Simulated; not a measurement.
C: several calculations on one system

## 1. Relaxation

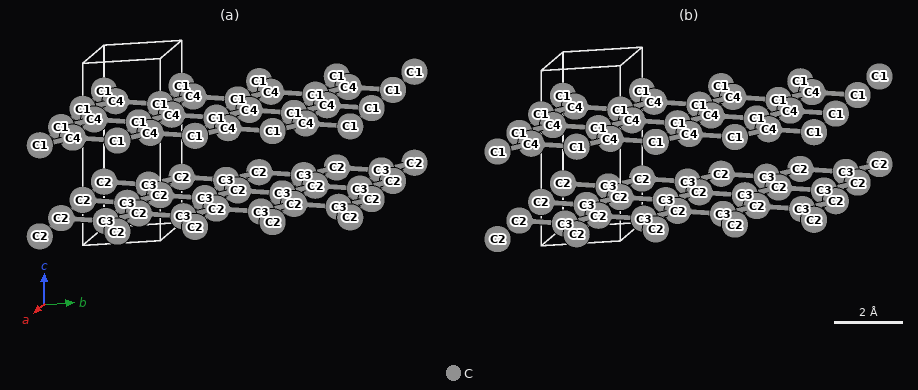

The structure of solid C (set up in P6_3/mmc) before (left) and after (right) a relaxation, at one scale.

Style: ball-and-stick. Shown: the cell of the calculation, repeated 3 × 4 × 1 with one cell outlined, slightly off an axis.

Case: relaxed at 30 GPa.

All numbers below come from DFT PBE+D3(BJ), scalar-relativistic, plane waves, PAW. Settings: plane-wave cutoff 420 eV; k-point mesh 24 × 24 × 8; occupations gaussian; smearing width 0.1 eV; target pressure 30 GPa; no spin polarisation; cell and atoms relaxed; force threshold 0.008 eV/Å; at most 50 steps.

> Describe what moved and what it gained.

The energy falls by 0.149 eV per cell of the calculation in 4 accepted moves (6 points after the start). With the target pressure of 30 GPa, the enthalpy E + pV changes by −0.149 eV per cell of the calculation. All forces vanish by symmetry, so only the cell relaxes. Pressure: 51.47 GPa at the start and 29.99 GPa at the end. The SCF was repeated twice at an unchanged geometry on a basis and grid sized afresh for the cell, which shifted the energy by 0.1 meV per cell of the calculation at most. The atoms keep their places relative to the cell (all moves are under 0.005 Å). The drawn cell changes at constant volume: a = b 2.377 → 2.423 Å (+1.9 %), c 5.556 → 5.346 Å (−3.8 %). Near-neighbour distances that change, for instance: C1–C4 1.373 → 1.399 Å. The space group stays P6_3/mmc (No. 194).

## 2. Relaxation

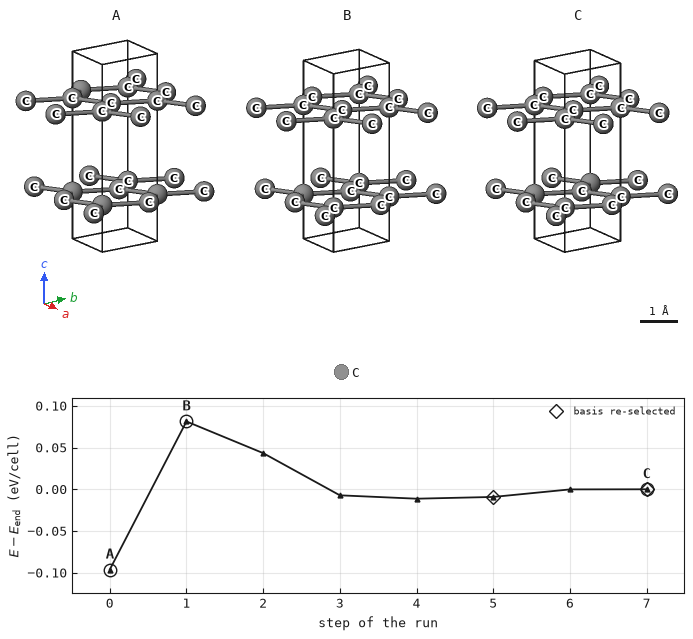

Frames of a relaxation of a crystal of C (set up in P6_3/mmc), marked on the history of the run. A ball-and-stick model of the cell of the calculation, seen slightly off an axis.

Case: relaxed at 60 GPa.

Computed with DFT PBE+D3(BJ), scalar-relativistic, plane waves, PAW. Settings: plane-wave cutoff 420 eV; k-point mesh 24 × 24 × 8; occupations gaussian; smearing width 0.1 eV; target pressure 60 GPa; no spin polarisation; cell and atoms relaxed; force threshold 0.008 eV/Å; at most 50 steps.

> What happens along the run?

No atom moves by more than 0.005 Å relative to the cell. The drawn cell changes as follows: a = b 2.360 → 2.391 Å (+1.3 %), c 5.205 → 4.946 Å (−5.0 %); the volume changes by −2.5 %. Among the contacts that change: C–C 1.362 → 1.380 Å. The space group stays P6_3/mmc (No. 194). The energy rises by 96.3 meV per cell of the calculation in 5 accepted moves (7 points after the start). With the target pressure of 60 GPa, the enthalpy E + pV changes by −0.138 eV per cell of the calculation. All forces vanish by symmetry, so only the cell relaxes. Pressure: 70.32 GPa at the start and 59.99 GPa at the end. At 2 points the geometry stayed and the basis and grid were re-selected for the new cell (energy shift of 2.1 meV per cell of the calculation at most each time). Cost: 38 s on 1 thread of Arm Neoverse V2, on a shared host, peak memory 0.36 GiB. Energy changes below include the shifts from bases selected anew. From step 0 to 1: volume −3.3 %, energy +0.178 eV per cell of the calculation. From step 1 to 7: volume +0.8 %, energy −81.3 meV per cell of the calculation.

## 3. Series

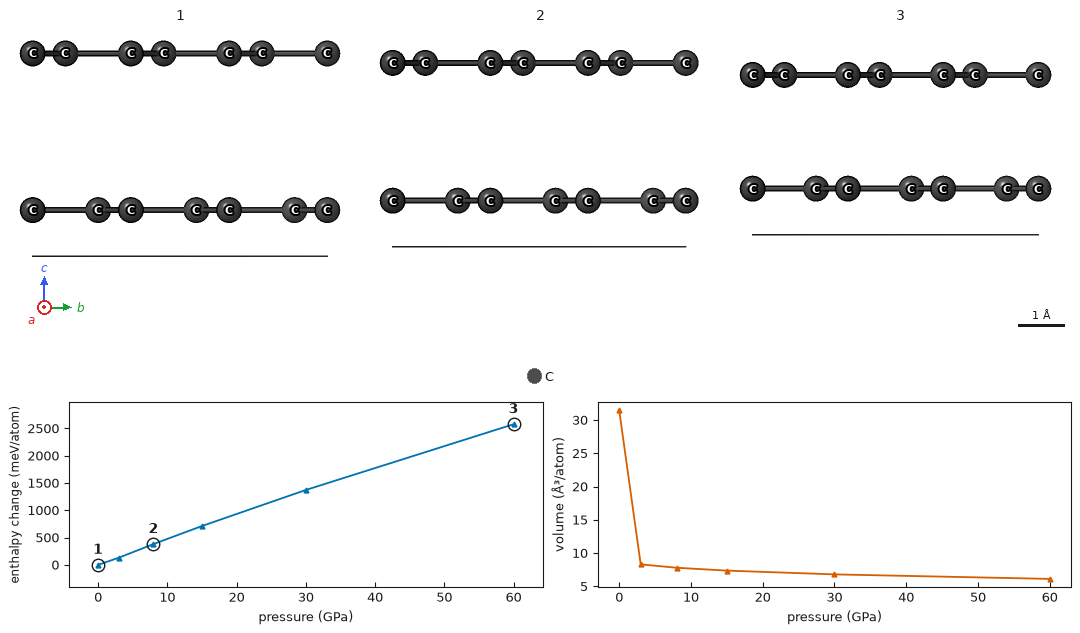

Members of a series of calculations on crystalline C (set up in P-3m1), marked on the first curve. The picture is a ball-and-stick view of the 3 × 3 repeat of the cell, outlined in the plane, without the vacuum, seen along the a axis.

The calculation used DFT PBE+D3(BJ), scalar-relativistic, plane waves, PAW. Settings: plane-wave cutoff 420 eV; occupations gaussian; smearing width 0.1 eV; no spin polarisation. The k-mesh is chosen for each cell (18×18×2, 18×18×8, 24×24×8).

> Describe the series.

The structure is relaxed at several pressures. 1 (pressure 0.0 GPa): enthalpy change 0.0 meV/atom, volume 31.48 Å³ per atom. 2 (pressure 8.0 GPa): enthalpy change 381 meV/atom, volume 7.79 Å³ per atom. 3 (pressure 60.0 GPa): enthalpy change 2576 meV/atom, volume 6.12 Å³ per atom. The rest compares 1 with 3. In the plane the drawn cell goes a 7.396 → 7.172 Å (−3.0 %), b 7.396 → 7.172 Å (−3.0 %). Near-neighbour distances before and after: C–C 1.423 → 1.380 Å.
